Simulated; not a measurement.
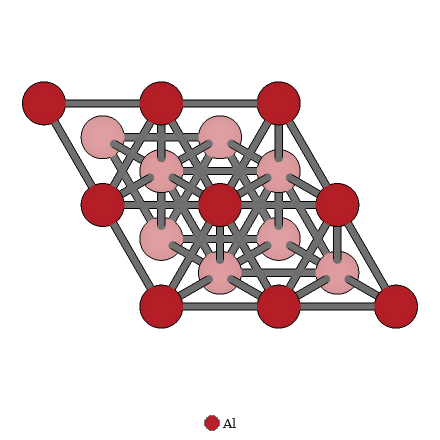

The system is S on an Al(001) slab cut from the P6_3/mmc phase, its upper half relaxed before the scan (36 atoms of substrate and one adsorbate in a 2 × 2 cell); the picture shows it without the atoms that are moved over the map. S is moved over the surface cell; relaxed at each place: the height of the adsorbate's atoms; substrate rigid; the origin of the map has the adsorbate above Al33. Places are given modulo a cell vector. The map is drawn in real space over the plane of the surface. Grid: 6 × 6 points; 10 points were computed and 26 follow by symmetry. Places are given in fractions of the 1 × 1 surface cell. Energies: eV, counted from the lowest grid point. The calculation used an electronic-structure code, DFT PBE, scalar-relativistic, plane waves, PAW. Settings: cutoff 420 eV, k-mesh 6×6×1, gaussian smearing 0.1 eV, no spin polarisation.

Range: position of S37 along the first surface vector from 0.000 to 0.833; position of S37 along the second surface vector from 0.000 to 0.833.

Q: Predict the map.

A: The lowest grid point is at a threefold hollow over a third-layer Al atom, (2/6, 4/6) of the cell vectors. There is a further well near a threefold hollow over a second-layer Al atom, (4/6, 2/6) of the cell vectors (0.24 eV above the lowest at that grid point). The highest grid point, the top site over a surface Al atom, (0/6, 0/6) of the cell vectors, lies 1.52 eV above the lowest. On the interpolated surface the easiest way out of the lowest well to the well at a threefold hollow over a second-layer Al atom, (4/6, 2/6) of the cell vectors passes a barrier of about 0.42 eV. At the lowest point the adsorbate has 3 Al at 2.34 Å as nearest neighbours, at the highest 1 Al at 2.14 Å. Its relaxed height above the top atom is 1.67 Å at the lowest and 2.14 Å at the highest point.

| second ↓, first → | 0/6 | 1/6 | 2/6 | 3/6 | 4/6 | 5/6 |
| --- | --- | --- | --- | --- | --- | --- |
| 5/6 | 1.34 | 0.96 | 0.35 | 0.35 | 0.96 | 1.34 |
| 4/6 | 0.83 | 0.35 | 0.00 | 0.35 | 0.83 | 1.02 |
| 3/6 | 0.41 | 0.35 | 0.35 | 0.41 | 0.50 | 0.50 |
| 2/6 | 0.83 | 0.96 | 0.83 | 0.50 | 0.24 | 0.50 |
| 1/6 | 1.34 | 1.34 | 1.02 | 0.50 | 0.50 | 1.02 |
| 0/6 | 1.52 | 1.34 | 0.83 | 0.41 | 0.83 | 1.34 |

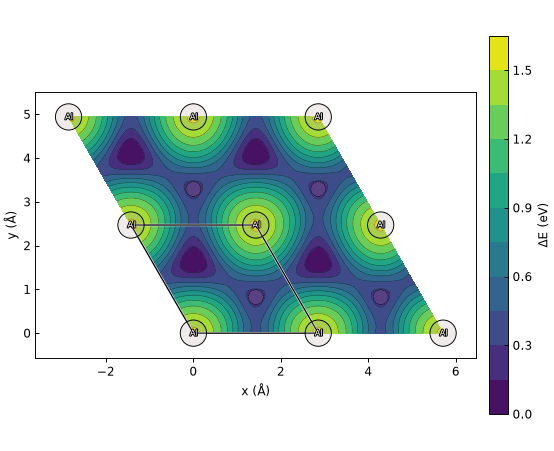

Drawn: filled contours, labelled circles for the atoms of the top layer and small ones for the second layer, the outline of one cell of the 2 × 2 shown. Between grid points the surface is interpolated.

Time for the 10 points that were run: 5.8 min on 4 threads of AMD EPYC 9R45 96-Core Processor (Zen 5), with other jobs on the host.

PAW datasets: the set soft_1.
